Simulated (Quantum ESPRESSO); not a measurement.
## ErB$_{2}$: 7 runs along one coordinate

System: ErB$_{2}$ (P6/mmm, 3 atoms in the cell).
Method: Kohn-Sham DFT of a periodic cell, PBEsol, SSSP 1.3 efficiency PBE, spin-polarised (Quantum ESPRESSO 7.5).

The 7 runs differ only in the geometry, by an even scaling of the cell at fixed fractional positions. The structure derives from an entry of the Crystallography Open Database.

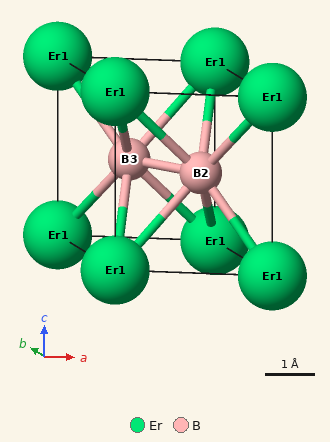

Figure 1. The structure of run 4 (ball-and-stick view of the cell of the calculation, seen slightly off an axis; atoms are numbered from 1 in the order of the input). An atom can appear more than once, as a periodic image.

### Input of run 4
```
&CONTROL
  calculation = 'scf'
  prefix = 'pwscf'
  outdir = './tmp'
  pseudo_dir = './pseudo'
  tstress = .true.
  disk_io = 'nowf'
/
&SYSTEM
  ibrav = 0
  nat = 3
  ntyp = 2
  ecutwfc = 55
  ecutrho = 440
  nbnd = 24
  input_dft = 'pbesol'
  occupations = 'smearing'
  smearing = 'fd'
  degauss = 0.00367493
  nspin = 2
  starting_magnetization(1) = 0.1364
  starting_magnetization(2) = 0
/
&ELECTRONS
  conv_thr = 6d-10
  electron_maxstep = 120
  mixing_beta = 0.3
/
ATOMIC_SPECIES
Er   167.2590 Er.paw.z_22.atompaw.wentzcovitch.v1.2.upf
B     10.8100 b_pbe_v1.4.uspp.F.UPF
CELL_PARAMETERS angstrom
   3.2800000000    0.0000000000    0.0000000000
  -1.6400000000    2.8405633244    0.0000000000
   0.0000000000    0.0000000000    3.7900000000
ATOMIC_POSITIONS crystal
Er     0.0000000000    0.0000000000    0.0000000000
B      0.6666666667    0.3333333333    0.5000000000
B      0.3333333333    0.6666666667    0.5000000000
K_POINTS automatic
9 9 7 0 0 0
```

Command:
```bash
OMP_NUM_THREADS=1 mpirun -n 2 pw.x -nk 2 -in pw.in > pw.out
```

Run 2 differs from it as follows:
```diff
-   3.2800000000    0.0000000000    0.0000000000
-  -1.6400000000    2.8405633244    0.0000000000
-   0.0000000000    0.0000000000    3.7900000000
+   3.2356702415    0.0000000000    0.0000000000
+  -1.6178351208    2.8021726274    0.0000000000
+   0.0000000000    0.0000000000    3.7387775047
```

### Results, with one run withheld

```csv
run,volume per atom (Å³),"free energy per atom, from the lowest run given (meV)",pressure (GPa)
1,11.064,0.00,3.09
2,11.300,?,?
3,11.535,0.37,−3.60
4,11.771,7.55,−6.46
5,12.006,18.80,−9.08
6,12.241,33.76,−11.48
7,12.477,52.05,−13.61
```

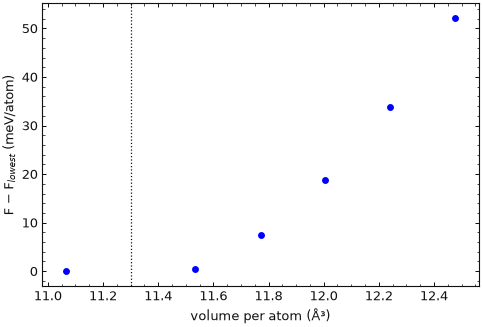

Figure 2. Free energy per atom of the runs given; the dotted line marks run 2.

What should run 2 give?

A cubic polynomial in V^(−2/3) (the Birch–Murnaghan form), fitted to the 6 runs given, misses them by at most 0.03 meV per atom. With x = V^(−2/3) − 0.19257 Å⁻², it reads F = 10.181 − 4061.1 x + 3.3022e+05 x² − 96550 x³ (meV per atom). At run 2 it gives −2.32 meV per atom, and the run itself gives −2.30. The slope of the fit gives a pressure −dF/dV of −0.19 GPa there, and the run prints −0.42 GPa. The two needn't agree exactly: the fit is approximate, and the printed stress carries an error of its own. The fit has its minimum at 11.287 Å³ per atom, where V d²F/dV² gives 164 GPa. Cell shape and fractional positions are held, so this is the stiffness under even scaling; the relaxed bulk modulus wasn't computed.

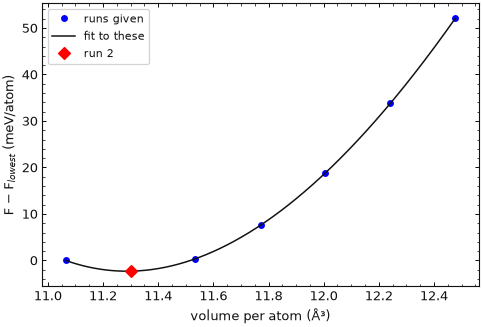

Figure 3. The fit and the withheld run.

### Some lines of the output (run 2)
```
[...]
     total energy              =    -890.44482467 Ry
     total energy              =    -890.44654154 Ry
     total energy              =    -890.44658042 Ry
     total energy              =    -890.44658581 Ry
     total energy              =    -890.44658694 Ry
     total energy              =    -890.44658720 Ry
     total energy              =    -890.44658742 Ry
     total energy              =    -890.44658737 Ry
     total energy              =    -890.44658749 Ry
     the Fermi energy is    15.4899 ev
!    total energy              =    -890.44658751 Ry
     The total energy is F=E-TS. E is the sum of the following terms:
     Computing stress (Cartesian axis) and pressure
          total   stress  (Ry/bohr**3)                   (kbar)     P=       -4.19
```

Notes: Further notes kept with the run: potentials made for another functional. Points of doubt noted for this run: potentials made for another functional.

Timing: 7 timed runs behind this (PBEsol single point; inputs of 3 atoms) took 41 to 54 s of wall time each (median 45 s), on 2 MPI ranks of AMD EPYC 9R45 (Zen 5). The hosts were shared with other jobs.
